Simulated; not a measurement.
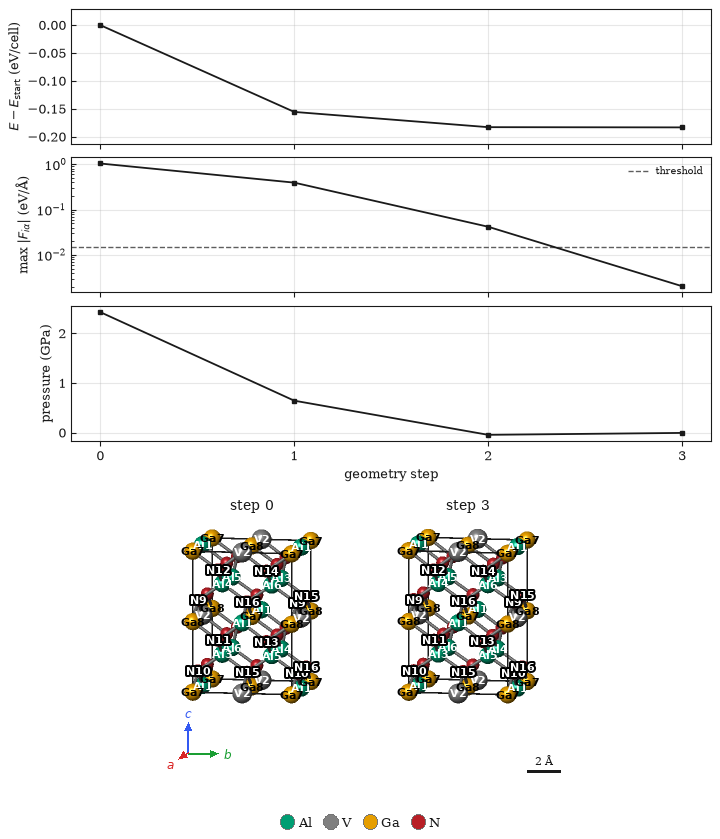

First and last geometry of a relaxation of crystalline Al$_{5}$VGa$_{2}$N$_{8}$ (set up in I-4m2), with the history of the run. A ball-and-stick model of the conventional cell (2 times the calculation's cell), seen slightly off an axis. Lengths and directions refer to the drawn axes.

Case: 1 of 6 Al sites taken by V, cell and atoms relaxed.

Theory: DFT r2SCAN, scalar-relativistic, plane waves, PAW.

Input
```yaml
crystal:
  lattice:
    - [-4.42120017, 4.42120017, 0.0]
    - [0.0, 4.42120017, -4.42120017]
    - [-4.42120017, 0.0, -4.42120017]
  atoms:
    - { symbol: Al, position: [0.0, 0.5, 0.5] }
    - { symbol: V, position: [0.5, 0.0, 0.0], spin: 1.62 }
    - { symbol: Al, position: [0.5, 0.5, 0.0] }
    - { symbol: Al, position: [0.0, 0.0, 0.5] }
    - { symbol: Al, position: [0.0, 0.5, 0.0] }
    - { symbol: Al, position: [0.5, 0.0, 0.5] }
    - { symbol: Ga, position: [0.0, 0.0, 0.0] }
    - { symbol: Ga, position: [0.5, 0.5, 0.5] }
    - { symbol: "N", position: [0.6274016123, 0.117795163, 0.6274016123], spin: -0.018 }
    - { symbol: "N", position: [0.1274016123, 0.617795163, 0.1274016123], spin: -0.018 }
    - { symbol: "N", position: [0.6274016123, 0.6274016123, 0.6274016123], spin: -0.018 }
    - { symbol: "N", position: [0.1274016123, 0.1274016123, 0.1274016123], spin: -0.018 }
    - { symbol: "N", position: [0.117795163, 0.6274016123, 0.6274016123], spin: -0.018 }
    - { symbol: "N", position: [0.617795163, 0.1274016123, 0.1274016123], spin: -0.018 }
    - { symbol: "N", position: [0.6274016123, 0.6274016123, 0.117795163], spin: -0.018 }
    - { symbol: "N", position: [0.1274016123, 0.1274016123, 0.617795163], spin: -0.018 }
basis:
  ecutwfc: 500
kpoints:
  mp_grid: { grid: [8, 8, 8] }
hamiltonian:
  xc: r2scan
scf:
  occupations: { method: gaussian, width: 0.1 }
output:
  forces: true
  stress: true
  eigenvalues: true
  populations: true
magnetization:
  spin_polarized: true
relax:
  adjacent_minimum: "off"
  f_tol: 0.015
  max_steps: 60
  cell: { stress_tol: 0.15 }
```

Run as
```bash
dft run input.yaml --threads 2 --pin off --max-ram 5120MiB --backend cpu --events-out ev --progress --plain --runs-dir out
```

### Did the run converge, and what did it change?

The run was cut off at its time limit before it had confirmed the relaxation, so the last structure need not be the relaxed one. The energy falls by 0.183 eV per cell of the calculation in 3 geometry steps. The largest force component goes from 1 to 0.002 eV/Å. The pressure goes from 2.43 to 0.00 GPa. The largest moves relative to the cell, 0.055 Å, are those of N9, N12, N14 and N15. N12 goes along [0 −3 −2]. Largest moves by element: N 0.055 Å, Al 0.001 Å. Ga and V stay in place. Cell: a = b 6.253 → 6.269 Å (+0.3 %), c 8.842 → 8.878 Å (+0.4 %). Volume +0.9 %. Some distances before and after: V2–N12 1.902 → 1.963 Å, Al3–N14 1.902 → 1.888 Å, Ga7–N10 1.951 → 1.963 Å, Ga7–N12 1.951 → 1.945 Å. Bond angles that change, for instance: N12–Ga7–N14 109.5° → 106.3°, N12–Al5–N15 110.5° → 107.5°. The space group stays I-4m2 (No. 119).

| step | E − E(0), meV/atom | largest force component, eV/Å | pressure, GPa | volume, Å³/atom |
| --- | --- | --- | --- | --- |
| 0 | 0.00 | 1.0478 | 2.43 | 10.803 |
| 1 | -9.72 | 0.3959 | 0.65 | 10.874 |
| 2 | -11.43 | 0.0420 | -0.04 | 10.904 |
| 3 | -11.45 | 0.0020 | 0.00 | 10.902 |

Cost: the r2SCAN cell relaxation behind this (16 atoms in its input) was stopped at its time limit after 14 min of wall time on 2 threads of Intel Xeon at 2.7 GHz, with a peak memory of 1.8 GiB. The host was shared, so the time is rough. The program was a development build.
